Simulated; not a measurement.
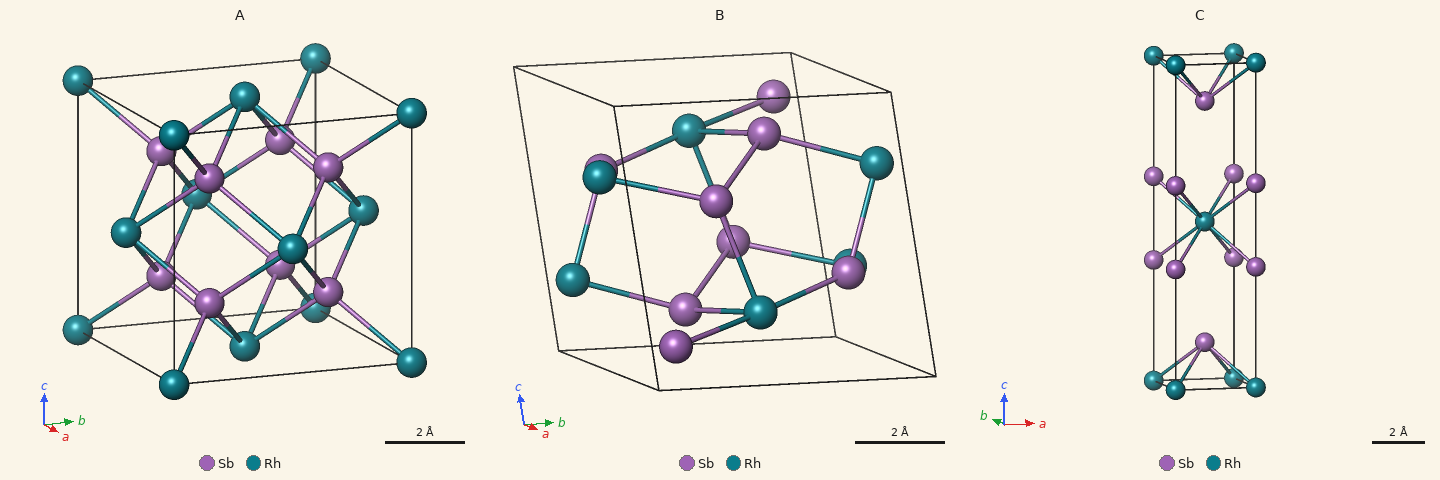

Three structures of Sb2Rh, each relaxed to rest (conventional cells in solid outline, small ones repeated, each panel with its own scale). Method: DFT PBE, scalar-relativistic, plane waves, PAW, without spin polarisation.

**What are the structures shown?**

A: antifluorite, Fm-3m; B: 12 atoms a cell on a primitive monoclinic lattice, P2_1/c; C: 6 atoms a cell on a body-centred tetragonal lattice, I4/mmm.

**Rank them by energy, lowest first.**

B, then A (+144 meV/atom) and C (+228 meV/atom), energies at zero smearing.

**Collect the results in a table.**

| panel | structure | E − E(lowest) (meV/atom) | volume (Å³/atom) | gap (eV) |
| --- | --- | --- | --- | --- |
| B | P2_1/c | 0 | 22.6 | metal |
| A | Fm-3m | 144 | 22.8 | metal |
| C | I4/mmm | 228 | 22.5 | metal |

Some of these may be structure types tried for this composition rather than known phases, and the most stable form need not be among them. Gaps are taken on the k-mesh, the band path or extra points of each run.

Run times: 3 timed runs behind this (PBE cell relaxation; inputs of 3 to 12 atoms) needed 15 s to 2.5 min of wall time each, on 1 to 4 threads of Intel Xeon 6975P-C (Granite Rapids) or Intel Xeon Platinum 8375C (Ice Lake). The hosts were shared, and the program was a development build.
